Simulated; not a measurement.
CuO: several calculations on one system

## 1. Relaxation

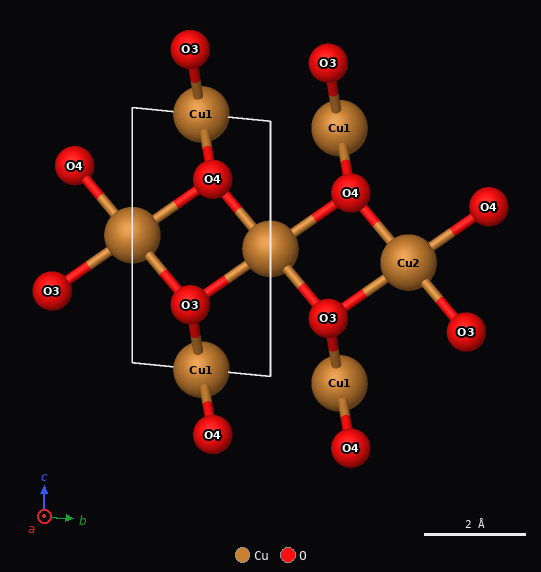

Starting structure of crystalline CuO (set up in C2/c). The picture is a ball-and-stick view of the cell of the calculation, repeated 1 × 2 × 1 with one cell outlined, seen along the a axis.

Case: the database's cell, atoms relaxed.

Theory: DFT PBE, scalar-relativistic, plane waves, PAW.

The input:
```yaml
crystal:
  lattice:
    - [2.34185, -1.7113, 0.0]
    - [2.34185, 1.7113, 0.0]
    - [-0.8500274268, 0.0, 5.0578693947]
  atoms:
    - { symbol: Cu, position: [0.0, 0.5, 0.0] }
    - { symbol: Cu, position: [0.5, 0.0, 0.5] }
    - { symbol: O, position: [0.5816, 0.4184, 0.25] }
    - { symbol: O, position: [0.4184, 0.5816, 0.75] }
basis:
  ecutwfc: 420
kpoints:
  mp_grid: { grid: [16, 16, 8] }
hamiltonian:
  xc: pbe
scf:
  occupations: { method: gaussian, width: 0.1 }
output:
  forces: true
  stress: true
  eigenvalues: true
relax:
  adjacent_minimum: "off"
  f_tol: 0.01
  max_steps: 40
```

Run as
```bash
dft run input.yaml --threads 1 --pin off --max-ram 2560MiB --backend cpu --events-out ev --progress --plain --runs-dir out
```

Where does the relaxation end?

The largest moves, 0.052 Å, are those of O3 and O4. O3 goes along [−1 1 0]. Cu stays in place. The lattice vectors keep their values. Among the contacts that change: Cu1–O3 1.951 → 1.921 Å, Cu1–O3 (another image) 1.961 → 1.977 Å. Among the angles between lasting bonds that change: Cu1–O3–Cu2 145.8° → 142.9°, Cu1–O3–Cu2 108.8° → 111.4°. The space group stays C2/c (No. 15). The energy falls by 3.5 meV per atom in 3 accepted moves (4 points after the start). The largest force component goes from 0.27 to 0.0008 eV/Å. 1 step only repeated the SCF at the same geometry. Cost: 2.4 min on 1 thread of Arm Neoverse V1 (shared host), peak memory 0.72 GiB.

Step by step:

```json
{"step": "0", "E − E(0), meV/atom": "0.00", "largest force component, eV/Å": "0.2668", "note": ""}
{"step": "1", "E − E(0), meV/atom": "-1.16", "largest force component, eV/Å": "0.2196", "note": ""}
{"step": "2", "E − E(0), meV/atom": "-3.49", "largest force component, eV/Å": "0.0108", "note": ""}
{"step": "3", "E − E(0), meV/atom": "-3.49", "largest force component, eV/Å": "0.0108", "note": "same geometry, SCF repeated"}
{"step": "4", "E − E(0), meV/atom": "-3.50", "largest force component, eV/Å": "0.0008", "note": ""}
```

After the run, drawn alike:

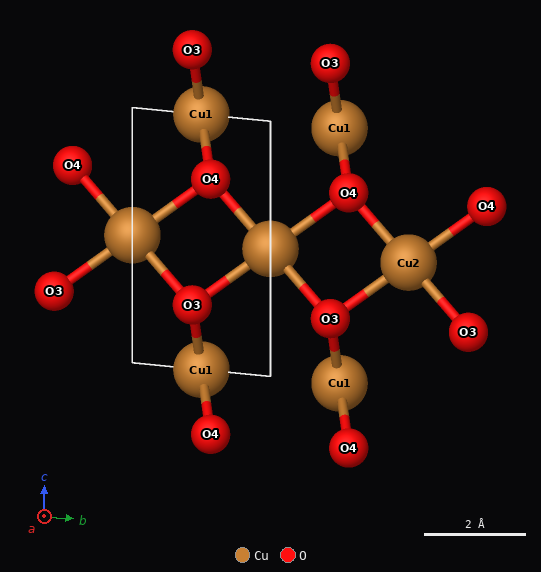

## 2. Relaxation

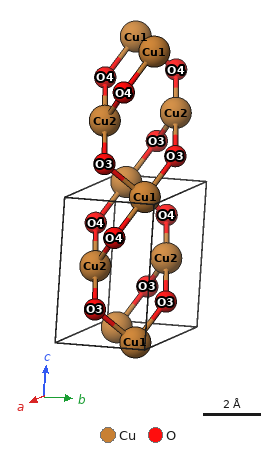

Solid CuO (set up in C2/c), before the relaxation. Style: ball-and-stick. Shown: the conventional cell (2 times the calculation's cell), repeated 1 × 1 × 2 with one cell outlined, slightly off an axis. Lengths and directions refer to the drawn axes.

Level of theory: DFT PBE, scalar-relativistic, plane waves, PAW.

The input:
```yaml
crystal:
  lattice:
    - [2.34185, -1.7113, 0.0]
    - [2.34185, 1.7113, 0.0]
    - [-0.8500274268, 0.0, 5.0578693947]
  atoms:
    - { symbol: Cu, position: [0.0, 0.5, 0.0] }
    - { symbol: Cu, position: [0.5, 0.0, 0.5] }
    - { symbol: O, position: [0.5816, 0.4184, 0.25] }
    - { symbol: O, position: [0.4184, 0.5816, 0.75] }
basis:
  ecutwfc: 420
kpoints:
  mp_grid: { grid: [16, 16, 8] }
hamiltonian:
  xc: pbe
scf:
  occupations: { method: gaussian, width: 0.1 }
output:
  forces: true
  stress: true
  eigenvalues: true
relax:
  adjacent_minimum: "off"
  f_tol: 0.005
  max_steps: 80
  cell: { stress_tol: 0.05 }
```

Launched with:
```bash
dft run input.yaml --threads 1 --pin off --max-ram 2560MiB --backend cpu --events-out ev --progress --plain --runs-dir out
```

### Where does the relaxation end?

Over 15 accepted moves (20 points after the start) the energy falls by 53.4 meV per atom. Largest force component: 0.27 eV/Å at the start, 0.00023 eV/Å at the end. The pressure goes from 5.72 to 0.00 GPa. At 5 points the geometry stayed and the basis and grid were re-selected for the new cell (energy shift of 11.9 meV per atom at most each time). The largest moves relative to the cell, 0.34 Å, are those of O3 and O4. O4 goes along −b. Cu stays in place. Cell: a 4.684 → 4.176 Å (−10.8 %), b 3.423 → 4.165 Å (+21.7 %), c 5.129 → 5.151 Å (+0.4 %), β 99.5° → 90.0°. Volume +10.5 %. Near-neighbour distances that change, for instance: Cu1–O3 1.951 → 1.958 Å. Bond angles that change, for instance: Cu1–O4–Cu2 145.8° → 115.8°, Cu1–O4–Cu2 104.0° → 115.5°, Cu1–O4–Cu2 108.8° → 115.7°. The space group (tolerance 0.01 Å) goes from C2/c (No. 15) to Cccm (No. 66). Cost: 13 min on 1 thread of Arm Neoverse V1 (shared host), peak memory 0.78 GiB.

After the run, drawn alike:

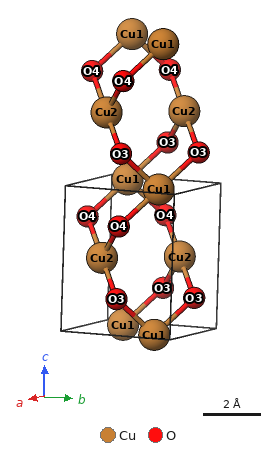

## 3. A change

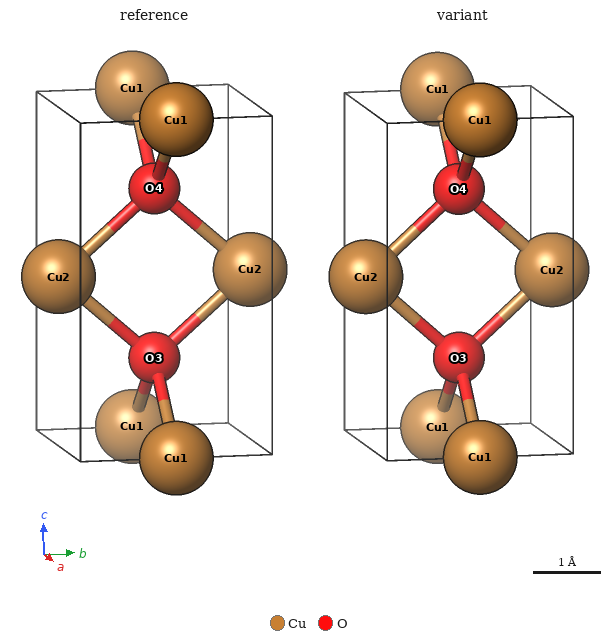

Left: solid CuO. Right: the same structure after one change, at the same scale. A ball-and-stick model of the cell of the calculation, seen slightly off an axis.

Method: DFT PBE, scalar-relativistic, plane waves, PAW. Set-up: plane-wave cutoff 420 eV; k-point mesh 14 × 14 × 8; occupations gaussian; smearing width 0.1 eV; no spin polarisation.

> What distinguishes the right structure from the left one?

The volume is changed by −6.0 %. The cell's shape and the atoms are relaxed at that volume.

> And its effect?

Energy change: +18.9 meV per atom. Pressure: 0.0 GPa before, 9.5 GPa after. Cell: a = b 2.949 → 2.864 Å (−2.9 %), c 5.151 → 5.133 Å (−0.3 %). Volume −6.0 %. The atoms keep their places relative to the cell (all moves are under 0.005 Å). Near-neighbour distances before and after: Cu–O 1.958 → 1.923 Å.
